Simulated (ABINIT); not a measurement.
# AlPt3 (Pm-3m) in ABINIT: settings compared

The runs below take AlPt3 through single point, with PBE, LDA, PBEsol.

All numbers are computed with ABINIT 10.8.3 (patched build); they aren't measurements. Logs are shortened: lines on timing, memory, paths and dates and some standing lists are left out, and cuts for length are marked. The log counts tension as positive stress, the text compression.

**1. The structure**

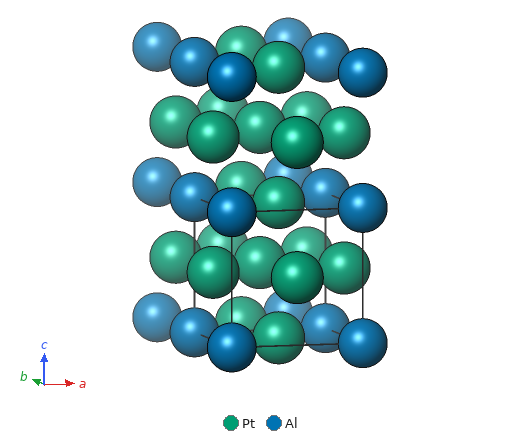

The structure, seen slightly off an axis (platinum teal, aluminium blue).

The cell comes from a database or a generator and needn't be the stable form of this composition.

**2. Single point, PBE**

run.abi reads:

```
# Pseudopotentials
pp_dirpath "./"
pseudos "Pt.GGA_PBE-JTH.xml, Al.GGA_PBE-JTH.xml"

# Structure
acell 7.3509056321 7.3509056321 7.3509056321
rprim
     1.0000000000     0.0000000000     0.0000000000
     0.0000000000     1.0000000000     0.0000000000
     0.0000000000     0.0000000000     1.0000000000
ntypat 2
znucl 78 13
natom 4
typat 1 1 1 2
xred
     0.5000000000     0.0000000000     0.5000000000
     0.5000000000     0.5000000000     0.0000000000
     0.0000000000     0.5000000000     0.5000000000
     0.0000000000     0.0000000000     0.0000000000

# Plane-wave basis
ecut 517.016339 eV
pawecutdg 38.0
pawxcdev 0

# k points
kptopt 1
ngkpt 7 7 7
nshiftk 1
shiftk 0.0 0.0 0.0

# Exchange and correlation
ixc 11

# Bands and occupations
nband 21
occopt 3
tsmear 0.05 eV

# SCF cycle
nstep 100
tolvrs 1.0e-9

# Output
iomode 3
prtwf 0
prtden 0
prteig 0
prtebands 0
```

Potentials or basis: JTH PAW PBE v2.0.

The run is started by

```bash
abinit run.abi > log 2>&1
```

run.abo:

```text
.Version 10.8.3 of ABINIT
 Symmetries : space group Pm -3 m (#221); Bravais cP (primitive cubic)
================================================================================
 Values of the parameters that define the memory need of the present run
     intxc =       0    ionmov =       0      iscf =      17    lmnmax =      18
     lnmax =       6     mgfft =      30  mpssoang =       3    mqgrid =    3001
     natom =       4  nloc_mem =       2    nspden =       1   nspinor =       1
    nsppol =       1      nsym =      48    n1xccc =       1    ntypat =       2
    occopt =       3   xclevel =       2
       mpw =        1588          nfft =       27000          nkpt =          20
 PAW method is used; the additional fine FFT grid is defined by:
   mgfftf=        45    nfftf =     91125
================================================================================
================================================================================

--------------------------------------------------------------------------------
------------- Echo of variables that govern the present computation ------------
--------------------------------------------------------------------------------
 -outvars: echo values of preprocessed input variables --------
            acell      7.3509056321E+00  7.3509056321E+00  7.3509056321E+00 Bohr
              amu      1.95080000E+02  2.69815390E+01
             ecut      1.90000000E+01 Hartree
              ixc          11
         kptrlatt        7    0    0      0    7    0      0    0    7
          kptrlen      5.14563394E+01
            natom           4
            nband          21
            ngfft          30      30      30
          ngfftdg          45      45      45
             nkpt          20
            nstep         100
             nsym          48
           ntypat           2
           occopt           3
        pawecutdg      3.80000000E+01 Hartree
         pawxcdev           0
           prtden           0
        prtebands           0
           prteig           0
            prtwf           0
          spgroup         221
           tolvrs      1.00000000E-09
           tsmear      1.83746611E-03 Hartree
            typat      1  1  1  2
           useylm           1
           xangst      1.9449658687E+00  0.0000000000E+00  1.9449658687E+00
                       1.9449658687E+00  1.9449658687E+00  0.0000000000E+00
                       0.0000000000E+00  1.9449658687E+00  1.9449658687E+00
                       0.0000000000E+00  0.0000000000E+00  0.0000000000E+00
            xcart      3.6754528161E+00  0.0000000000E+00  3.6754528161E+00
                       3.6754528161E+00  3.6754528161E+00  0.0000000000E+00
                       0.0000000000E+00  3.6754528161E+00  3.6754528161E+00
                       0.0000000000E+00  0.0000000000E+00  0.0000000000E+00
[... 161 lines left out ...]
    4     -0.00000000000000    -0.00000000000000    -0.00000000000000
 frms,max,avg= 0.0000000E+00 0.0000000E+00   0.000E+00  0.000E+00  0.000E+00 h/b

 cartesian forces (eV/Angstrom) at end:
    1     -0.00000000000000    -0.00000000000000    -0.00000000000000
    2     -0.00000000000000    -0.00000000000000    -0.00000000000000
    3     -0.00000000000000    -0.00000000000000    -0.00000000000000
    4     -0.00000000000000    -0.00000000000000    -0.00000000000000
 frms,max,avg= 0.0000000E+00 0.0000000E+00   0.000E+00  0.000E+00  0.000E+00 e/A
 length scales=  7.350905632100  7.350905632100  7.350905632100 bohr
              =  3.889931737367  3.889931737367  3.889931737367 angstroms
 Fermi (or HOMO) energy (hartree) =   0.35403   Average Vxc (hartree)=  -0.43999
 Eigenvalues (hartree) for nkpt=  20  k points:
 kpt#   1, nband= 21, wtk=  0.00292, kpt=  0.0000  0.0000  0.0000 (reduced coord)
  -0.03917    0.08408    0.13490    0.13490    0.13490    0.13508    0.13508    0.26243
   0.26243    0.26243    0.31913    0.31913    0.35775    0.36138    0.36138    0.36138
   0.37614    0.37614    0.37614    0.57802    0.61846
      occupation numbers for kpt#   1
   2.00000    2.00000    2.00000    2.00000    2.00000    2.00000    2.00000    2.00000
   2.00000    2.00000    2.00000    2.00000    0.23317    0.03601    0.03601    0.03601
   0.00001    0.00001    0.00001    0.00000    0.00000
 prteigrs : prtvol=0 or 1, do not print more k-points.

--- !EnergyTerms
iteration_state     : {dtset: 1, }
comment             : Components of total free energy in Hartree
kinetic             :  2.48566716068669E+01
hartree             :  9.88433360852152E+00
xc                  : -9.79420249230743E+00
Ewald energy        : -9.05393010319372E+01
psp_core            :  7.64542499984531E+00
local_psp           : -3.37785440134874E+01
PAW spherical_terms :  8.45599673070402E+00
internal            : -8.32696205917943E+01
'-kT*entropy'       : -8.57690682102451E-04
total_energy        : -8.32704782824764E+01
total_energy_eV     : -2.26590514743204E+03
...

--- !EnergyTermsDC
iteration_state     : {dtset: 1, }
comment             : '"Double-counting" decomposition of free energy'
band_energy         :  7.06178001077116E+00
Ewald energy        : -9.05393010319372E+01
psp_core            :  7.64542499984531E+00
xc_dc               : -8.43622475165971E+00
PAW spherical_terms :  9.98704827865671E-01
internal            : -8.32696159451148E+01
'-kT*entropy'       : -8.57690682102451E-04
total_energy_dc     : -8.32704736357969E+01
total_energy_dc_eV  : -2.26590502098945E+03
...

--- !EnergyTermsWithPAWCore
iteration_state     : {dtset: 1, }
comment             : 'Components of total free energy, including PAW core contributions'
Total energy        : -5.54841408610114E+04
Total energy DC     : -5.54841408563647E+04
Total energy (eV)   : -1.50980038749540E+06
Total energy DC (eV): -1.50980038736895E+06
...

 Cartesian components of stress tensor (hartree/bohr^3)
  sigma(1 1)= -1.87128618E-04  sigma(3 2)=  0.00000000E+00
  sigma(2 2)= -1.87128618E-04  sigma(3 1)=  0.00000000E+00
  sigma(3 3)= -1.87128618E-04  sigma(2 1)=  0.00000000E+00

-Cartesian components of stress tensor (GPa)         [Pressure=  5.5055E+00 GPa]
- sigma(1 1)= -5.50551402E+00  sigma(3 2)=  0.00000000E+00
- sigma(2 2)= -5.50551402E+00  sigma(3 1)=  0.00000000E+00
- sigma(3 3)= -5.50551402E+00  sigma(2 1)=  0.00000000E+00

== END DATASET(S) ==============================================================
================================================================================

 -outvars: echo values of variables after computation  --------
            acell      7.3509056321E+00  7.3509056321E+00  7.3509056321E+00 Bohr
           etotal     -8.3270473636E+01
            fcart     -0.0000000000E+00 -0.0000000000E+00 -0.0000000000E+00
                      -0.0000000000E+00 -0.0000000000E+00 -0.0000000000E+00
                      -0.0000000000E+00 -0.0000000000E+00 -0.0000000000E+00
                      -0.0000000000E+00 -0.0000000000E+00 -0.0000000000E+00
           strten     -1.8712861821E-04 -1.8712861821E-04 -1.8712861821E-04
                       0.0000000000E+00  0.0000000000E+00  0.0000000000E+00
           xangst      1.9449658687E+00  0.0000000000E+00  1.9449658687E+00
                       1.9449658687E+00  1.9449658687E+00  0.0000000000E+00
                       0.0000000000E+00  1.9449658687E+00  1.9449658687E+00
                       0.0000000000E+00  0.0000000000E+00  0.0000000000E+00
             xred      5.0000000000E-01  0.0000000000E+00  5.0000000000E-01
                       5.0000000000E-01  5.0000000000E-01  0.0000000000E+00
                       0.0000000000E+00  5.0000000000E-01  5.0000000000E-01
                       0.0000000000E+00  0.0000000000E+00  0.0000000000E+00
 Calculation completed.
```

Wall time 39 s (1 thread of Arm Neoverse V1, shared host); peak memory 0.14 GiB.

What came out:

```yaml
Free_energy: -2265.9050 eV
Pressure: 5.5 GPa
Band_gap_on_the_k_mesh: none (metal or under the smearing width)
Valence_electrons_inside_the_program's_atomic_spheres: Pt 8.68; Al 0.71
```

Levels at points of the mesh, in eV from the Fermi level:
```csv
k point,band 14,band 15,band 16,band 17,band 18,band 19
"(0.00, 0.00, 0.00)",0.20,0.20,0.20,0.60,0.60,0.60
```

**3. Single point, LDA**

run.abi, as its differences from that of step 2:

```diff
@@ -23,3 +23,2 @@
 pawecutdg 38.0
-pawxcdev 0
 
@@ -32,3 +31,3 @@
 # Exchange and correlation
-ixc 11
+ixc 7
```

Potentials or basis: JTH PAW PBE v2.0.

The run is started by

```bash
abinit run.abi > log 2>&1
```

run.abo:

```text
.Version 10.8.3 of ABINIT
 Symmetries : space group Pm -3 m (#221); Bravais cP (primitive cubic)
================================================================================
 Values of the parameters that define the memory need of the present run
     intxc =       0    ionmov =       0      iscf =      17    lmnmax =      18
     lnmax =       6     mgfft =      30  mpssoang =       3    mqgrid =    3001
     natom =       4  nloc_mem =       2    nspden =       1   nspinor =       1
    nsppol =       1      nsym =      48    n1xccc =       1    ntypat =       2
    occopt =       3   xclevel =       1
       mpw =        1588          nfft =       27000          nkpt =          20
 PAW method is used; the additional fine FFT grid is defined by:
   mgfftf=        45    nfftf =     91125
================================================================================
================================================================================

--------------------------------------------------------------------------------
------------- Echo of variables that govern the present computation ------------
--------------------------------------------------------------------------------
 -outvars: echo values of preprocessed input variables --------
            acell      7.3509056321E+00  7.3509056321E+00  7.3509056321E+00 Bohr
              amu      1.95080000E+02  2.69815390E+01
             ecut      1.90000000E+01 Hartree
              ixc           7
         kptrlatt        7    0    0      0    7    0      0    0    7
          kptrlen      5.14563394E+01
            natom           4
            nband          21
            ngfft          30      30      30
          ngfftdg          45      45      45
             nkpt          20
            nstep         100
             nsym          48
           ntypat           2
           occopt           3
        pawecutdg      3.80000000E+01 Hartree
           prtden           0
        prtebands           0
           prteig           0
            prtwf           0
          spgroup         221
           tolvrs      1.00000000E-09
           tsmear      1.83746611E-03 Hartree
            typat      1  1  1  2
           useylm           1
[... 182 lines left out ...]
  -0.05298    0.07194    0.12193    0.12193    0.12193    0.12261    0.12261    0.25038
   0.25038    0.25038    0.30788    0.30788    0.34581    0.34889    0.34889    0.34889
   0.36336    0.36336    0.36336    0.56212    0.60485
      occupation numbers for kpt#   1
   2.00000    2.00000    2.00000    2.00000    2.00000    2.00000    2.00000    2.00000
   2.00000    2.00000    2.00000    2.00000    0.16667    0.03345    0.03345    0.03345
   0.00001    0.00001    0.00001    0.00000    0.00000
 prteigrs : prtvol=0 or 1, do not print more k-points.

--- !EnergyTerms
iteration_state     : {dtset: 1, }
comment             : Components of total free energy in Hartree
kinetic             :  2.46140716382747E+01
hartree             :  9.89652599261960E+00
xc                  : -9.73025588806789E+00
Ewald energy        : -9.05393010319372E+01
psp_core            :  7.64542499984531E+00
local_psp           : -3.37955045953377E+01
PAW spherical_terms :  8.09911791844901E+00
internal            : -8.38099209661542E+01
'-kT*entropy'       : -8.68462324461316E-04
total_energy        : -8.38107894284787E+01
total_energy_eV     : -2.28060776271892E+03
...

--- !EnergyTermsDC
iteration_state     : {dtset: 1, }
comment             : '"Double-counting" decomposition of free energy'
band_energy         :  6.64812905119940E+00
Ewald energy        : -9.05393010319372E+01
psp_core            :  7.64542499984531E+00
xc_dc               : -8.43955976040815E+00
PAW spherical_terms :  8.75396684435863E-01
internal            : -8.38099100568648E+01
'-kT*entropy'       : -8.68462324461316E-04
total_energy_dc     : -8.38107785191892E+01
total_energy_dc_eV  : -2.28060746586203E+03
...

--- !EnergyTermsWithPAWCore
iteration_state     : {dtset: 1, }
comment             : 'Components of total free energy, including PAW core contributions'
Total energy        : -5.54528900308183E+04
Total energy DC     : -5.54528900199090E+04
Total energy (eV)   : -1.50895000908450E+06
Total energy DC (eV): -1.50895000878765E+06
...

 Cartesian components of stress tensor (hartree/bohr^3)
  sigma(1 1)=  2.22296582E-04  sigma(3 2)=  0.00000000E+00
  sigma(2 2)=  2.22296582E-04  sigma(3 1)=  0.00000000E+00
  sigma(3 3)=  2.22296582E-04  sigma(2 1)=  0.00000000E+00

-Cartesian components of stress tensor (GPa)         [Pressure= -6.5402E+00 GPa]
- sigma(1 1)=  6.54019125E+00  sigma(3 2)=  0.00000000E+00
- sigma(2 2)=  6.54019125E+00  sigma(3 1)=  0.00000000E+00
- sigma(3 3)=  6.54019125E+00  sigma(2 1)=  0.00000000E+00

== END DATASET(S) ==============================================================
================================================================================

 -outvars: echo values of variables after computation  --------
            acell      7.3509056321E+00  7.3509056321E+00  7.3509056321E+00 Bohr
           etotal     -8.3810778519E+01
            fcart     -0.0000000000E+00 -0.0000000000E+00 -0.0000000000E+00
                      -0.0000000000E+00 -0.0000000000E+00 -0.0000000000E+00
                      -0.0000000000E+00 -0.0000000000E+00 -0.0000000000E+00
                      -0.0000000000E+00 -0.0000000000E+00 -0.0000000000E+00
           strten      2.2229658230E-04  2.2229658230E-04  2.2229658230E-04
                       0.0000000000E+00  0.0000000000E+00  0.0000000000E+00
           xangst      1.9449658687E+00  0.0000000000E+00  1.9449658687E+00
                       1.9449658687E+00  1.9449658687E+00  0.0000000000E+00
                       0.0000000000E+00  1.9449658687E+00  1.9449658687E+00
                       0.0000000000E+00  0.0000000000E+00  0.0000000000E+00
             xred      5.0000000000E-01  0.0000000000E+00  5.0000000000E-01
                       5.0000000000E-01  5.0000000000E-01  0.0000000000E+00
                       0.0000000000E+00  5.0000000000E-01  5.0000000000E-01
                       0.0000000000E+00  0.0000000000E+00  0.0000000000E+00
 Calculation completed.
```

Wall time 30 s (1 thread of Arm Neoverse V1, shared host); peak memory 0.11 GiB.

Results:

```yaml
Free_energy: -2280.6075 eV
Pressure: -6.5 GPa
Band_gap_on_the_k_mesh: none (metal or under the smearing width)
Valence_electrons_inside_the_program's_atomic_spheres: Pt 8.69; Al 0.71
```

Levels at points of the mesh, in eV from the Fermi level:
```tsv
k point	band 13	band 14	band 15	band 16	band 17	band 18	band 19	band 20
(0.00, 0.00, 0.00)	0.12	0.20	0.20	0.20	0.60	0.60	0.60	6.01
```

Caveat: the PAW data sets were made with another functional, which shifts forces and pressure a little. Spin-orbit coupling is left out, which matters for the levels of Pt.

**4. Single point, PBEsol**

run.abi, as its differences from that of step 3:

```diff
@@ -23,2 +23,3 @@
 pawecutdg 38.0
+pawxcdev 0
 
@@ -31,3 +32,3 @@
 # Exchange and correlation
-ixc 7
+ixc -116133
```

The run is started by

```bash
abinit run.abi > log 2>&1
```

It took 48 s on 1 thread of Arm Neoverse V1, shared host; peak memory 0.14 GiB.

It converged, with:

| Property | Result |
| --- | --- |
| Free energy | -2269.8464 eV |
| Pressure | -2.3 GPa |
| Band gap on the k mesh | none (metal or under the smearing width) |
| Valence electrons inside the program's atomic spheres | Pt 8.68; Al 0.70 |

Levels at points of the mesh, in eV from the Fermi level:
```tsv
k point	band 14	band 15	band 16	band 17	band 18	band 19
(0.00, 0.00, 0.00)	0.18	0.18	0.18	0.60	0.60	0.60
```

Caveat: the PAW data sets were made with another functional, which shifts forces and pressure a little.

**5. The runs side by side**

```tsv
level	gap on the mesh (eV)	pressure (GPa)
PBE	none	5.5
LDA	none	-6.5
PBEsol	none	-2.3
```

Alike in all rows: task single point; potentials or basis JTH PAW PBE v2.0; no spin polarisation; cell as given; k mesh 7 × 7 × 7; cutoff (eV) 517; smearing fermi-dirac 0.05 eV.

Every run on the cell as given and a fine mesh finds a metal. The pressure there spans -6.5 GPa (LDA) to 5.5 GPa (PBE); a positive pressure means that this level wants a larger cell, a negative one a smaller.

Caveats: the PAW data sets were made with another functional, which shifts forces and pressure a little (some runs).

Total energies depend on the potentials used, so only differences within one code and one set of settings carry meaning.
